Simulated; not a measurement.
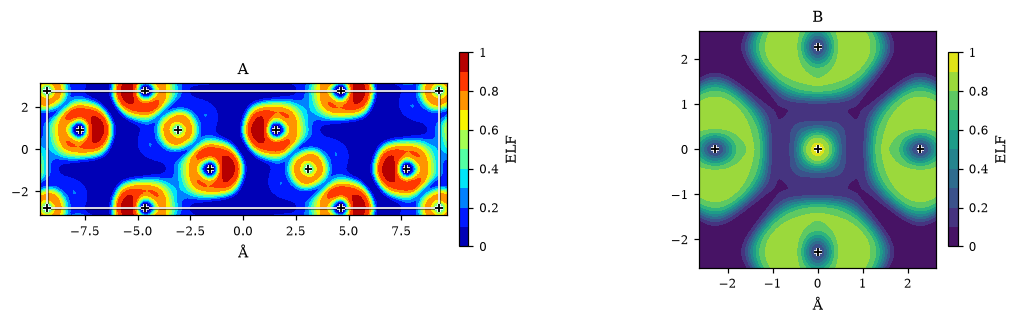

The electron localisation function of 2 systems, each on a plane through atoms (crosses mark nuclei in the plane).

Level of theory: Kohn-Sham DFT of a periodic cell, r2SCAN, built-in PAW.

System 1: MoS$_{2}$, the (110) plane of the conventional cell. Space group R-3m.

```
Mo S
1.0
     3.21273    0.00000    0.00000
    -1.60636    2.78230    0.00000
     0.00000    0.00000   18.58640
Mo S
3 6
Direct
  0.00000 0.00000 0.00000
  0.66667 0.33333 0.33333
  0.33333 0.66667 0.66667
  0.00000 0.00000 0.25000
  0.66667 0.33333 0.58333
  0.33333 0.66667 0.91667
  0.66667 0.33333 0.08333
  0.33333 0.66667 0.41667
  0.00000 0.00000 0.75000
```

System 2: CuCl$_{2}$, the (001) plane of the conventional cell. Space group P4/mmm; a cell that goes back to a database of computed crystals (as listed there, or changed since), not necessarily the ambient phase.

```yaml
crystal:
  lattice:
    - [4.55059, 0.00000, 0.00000]
    - [0.00000, 4.55059, 0.00000]
    - [0.00000, 0.00000, 4.34631]
  atoms:
    - { symbol: Cu, position: [0.00000, 0.00000, 0.00000] }
    - { symbol: Cl, position: [0.00000, 0.50000, 0.00000] }
    - { symbol: Cl, position: [0.50000, 0.00000, 0.00000] }
```

### Which map belongs to which system?

Panel A is system 1, MoS$_{2}$: the plane holds Mo and S. Mo–S (2.42 Å): the ELF peaks at about 0.85 in the valence shell of S, 0.8 Å from its nucleus, and is about 0.40 at the midpoint. Panel B is system 2, CuCl$_{2}$: the plane holds Cu and Cl. Cu–Cl (2.28 Å): the ELF peaks at about 0.80 in the valence shell of Cl, 0.8 Å from its nucleus, and is about 0.40 at the midpoint.

Time and hardware: of two timed runs behind this (r2SCAN single point; inputs of 3 atoms), the shorter needed 11 s of wall time and the longer 14 s, on one thread of Intel Xeon at 2.3 GHz. Launch command: `dft run input.yaml --threads 1 --pin off --max-ram 3584MiB --backend cpu --events-out ev --progress --plain --runs-dir out`. The hosts were shared with other jobs. The program was a development build.
